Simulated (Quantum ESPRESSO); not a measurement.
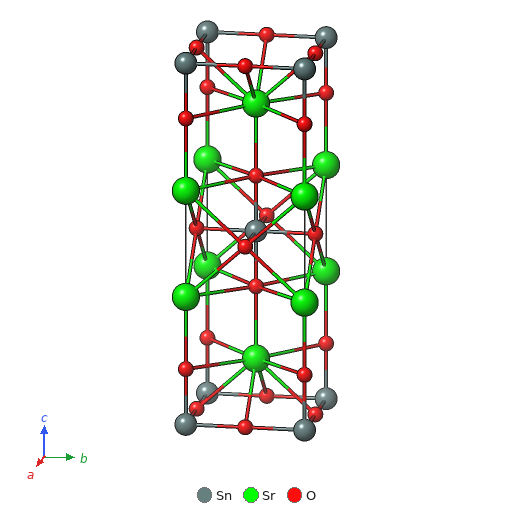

System: Sr₂SnO₄, space group I4/mmm (No. 139). The picture shows the conventional cell.

Input of the run:
```
&CONTROL
  calculation = 'scf'
  prefix = 'pwscf'
  outdir = './tmp'
  pseudo_dir = './pseudo'
  tstress = .true.
  disk_io = 'nowf'
/
&SYSTEM
  ibrav = 0
  nat = 7
  ntyp = 3
  ecutwfc = 68
  ecutrho = 544
  nbnd = 39
  occupations = 'smearing'
  smearing = 'fd'
  degauss = 0.00367493
/
&ELECTRONS
  conv_thr = 1.4d-09
  electron_maxstep = 120
  mixing_beta = 0.5
/
ATOMIC_SPECIES
Sn   118.7100 sn_lda_v1.4.uspp.F.UPF
Sr    87.6200 sr_lda_v1.uspp.F.UPF
O     15.9990 o_lda_v1.2.uspp.F.UPF
CELL_PARAMETERS angstrom
  -2.0185000000    2.0185000000    6.2650000000
   2.0185000000   -2.0185000000    6.2650000000
   2.0185000000    2.0185000000   -6.2650000000
ATOMIC_POSITIONS crystal
Sn     0.0000000000    0.0000000000    0.0000000000
Sr     0.6470000000    0.6470000000    0.0000000000
Sr     0.3530000000    0.3530000000    0.0000000000
O      0.5000000000    0.0000000000    0.5000000000
O      0.0000000000    0.5000000000    0.5000000000
O      0.8470000000    0.8470000000    0.0000000000
O      0.1530000000    0.1530000000    0.0000000000
K_POINTS automatic
6 6 6 0 0 0
```

Command:
```bash
OMP_NUM_THREADS=1 mpirun -n 2 pw.x -nk 2 -in pw.in > pw.out
```

Calculation (Quantum ESPRESSO 7.5): plane-wave DFT, no spin polarisation; energies at scaled volumes of the given cell, shape and fractions fixed, counted from the fit's minimum, third-order Birch-Murnaghan fit. Level: LDA.

- k mesh: 6×6×6
- occupations: Fermi–Dirac
- smearing width: 0.05 eV
- potentials: GBRV 1.5 LDA
- wave cutoff: 925.2 eV
- density cutoff: 7401 eV

Describe the result: the energy and pressure against volume. The volume takes the values 13.71, 14.00, 14.29, 14.59, 14.88, 15.17, 15.46 Å³/atom.

A third-order Birch–Murnaghan fit gives V0 = 14.84 Å³/atom, B0 = 136 GPa and B′ = 4.6. The energy is 42.29 meV/atom at volume 13.71 Å³/atom and 10.31 meV/atom at 15.46 Å³/atom; the lowest computed point is at volume 14.88 Å³/atom (0.04 meV/atom). The pressure falls from 12.84 GPa at volume 13.71 Å³/atom to −5.18 GPa at 15.46 Å³/atom, and changes sign near 14.83 Å³/atom.

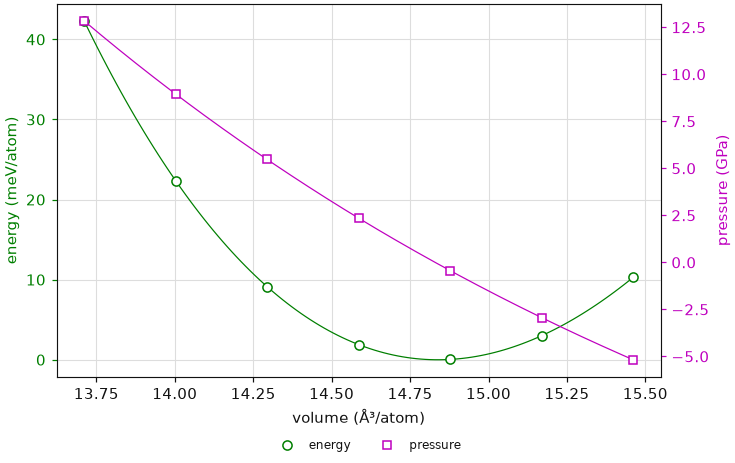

Caveats: the atomic fractions, and in a volume scan the shape, are frozen while scaling, which makes layered, chain and framework solids too stiff.

Cost: the LDA equation of state behind this (7 atoms in its input) took 30 min on 2 MPI ranks of AMD EPYC 7R43 (Zen 3). The host was shared with other jobs.
